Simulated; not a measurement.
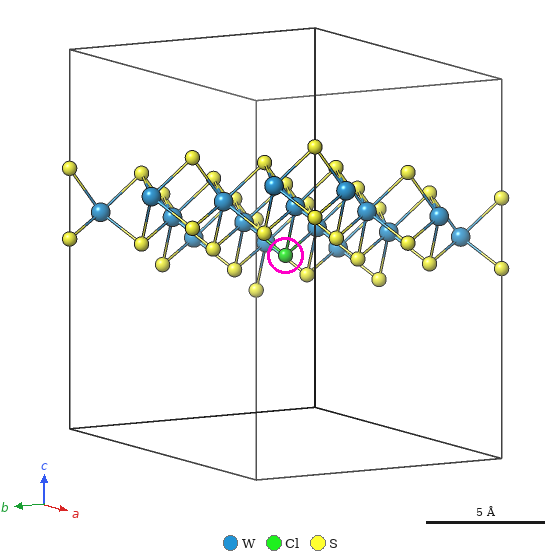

This ball-and-stick model is shown from a general direction. Thin lines show the supercell, with boundary atoms drawn in all their periodic places. The host is WS₂, in a cell of 36 sites, and the cell carries a charge of +1. A ring marks the defect's site.

Q: Identify the point defect.

A: Chlorine on a sulfur site (a substitutional impurity). It is bonded to three W in a trigonal pyramidal arrangement at about 2.5 Å. Some metal-metal contacts may not be counted.

The atoms were relaxed in the host's cell with the program, DFT PBE+D3(BJ), scalar-relativistic, plane waves, PAW.

Cost: the PBE+D3(BJ) relaxation behind this took 5 min (wall time) on 4 threads of Intel Xeon Platinum 8259CL (Skylake/Cascade Lake). Shared machine; development build.
